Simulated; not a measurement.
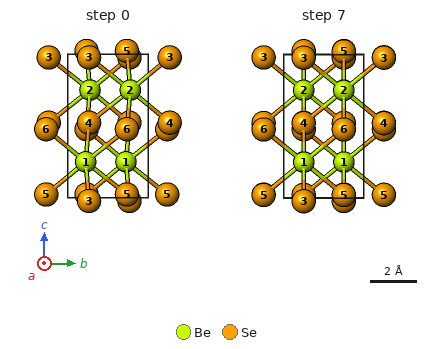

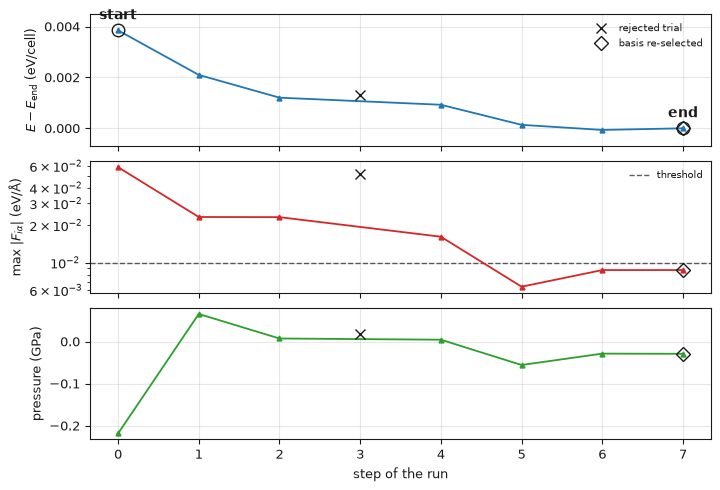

First and last geometry of a relaxation of a crystal of BeSe2 (a generated structure, set up in C2/c), with the history of the run. Style: ball-and-stick. Shown: the conventional cell (2 times the calculation's cell), along the a axis. Lengths and directions refer to the drawn axes.

Case: Ba → Be, S → Se on all its sites, cell and atoms relaxed.

The calculation used an electronic-structure code, DFT LDA, scalar-relativistic, plane waves, PAW. Set-up: plane-wave cutoff 420 eV; k-point mesh 12 × 12 × 6; occupations gaussian; smearing width 0.1 eV; no spin polarisation; cell and atoms relaxed; force threshold 0.01 eV/Å; at most 60 steps.

Question: What do the curves and the structures tell?

Answer: It converged. Over 5 accepted moves (7 points after the start) the energy falls by 3.9 meV per cell of the calculation. The largest force component goes from 0.059 to 0.0087 eV/Å. The pressure goes from −0.22 to −0.03 GPa. The line search rejected the trial step at point 3 of the run, counted from 0. At 1 point the geometry stayed and the basis and grid were re-selected for the new cell (energy shift of 0.1 meV per cell of the calculation at most each time). The largest moves relative to the cell, 0.096 Å, are those of Be1 and Be2. Be2 goes along −b. Largest moves by element: Be 0.096 Å, Se 0.054 Å. Cell: a 9.809 → 9.833 Å (+0.2 %), b 3.518 → 3.498 Å (−0.6 %), c 6.490 → 6.495 Å (+0.1 %), β 105.2° → 105.5°. Volume −0.4 %. Near-neighbour distances that change, for instance: Be1–Se5 2.436 → 2.399 Å, Be1–Se5 (another image) 2.376 → 2.402 Å, Se3–Se5 2.440 → 2.447 Å, Be1–Se3 2.391 → 2.386 Å. Bond angles that change, for instance: Se3–Be1–Se4 172.9° → 179.9°, Se3–Be1–Se6 97.9° → 100.9°, Se3–Be1–Se6 103.5° → 100.8°. The space group (tolerance 0.01 Å) goes from C2/c (No. 15) to C2/m (No. 12). The run took 2 min on 1 thread of AMD EPYC 9R45 96-Core Processor (Zen 5) (shared host), peak memory 0.96 GiB.
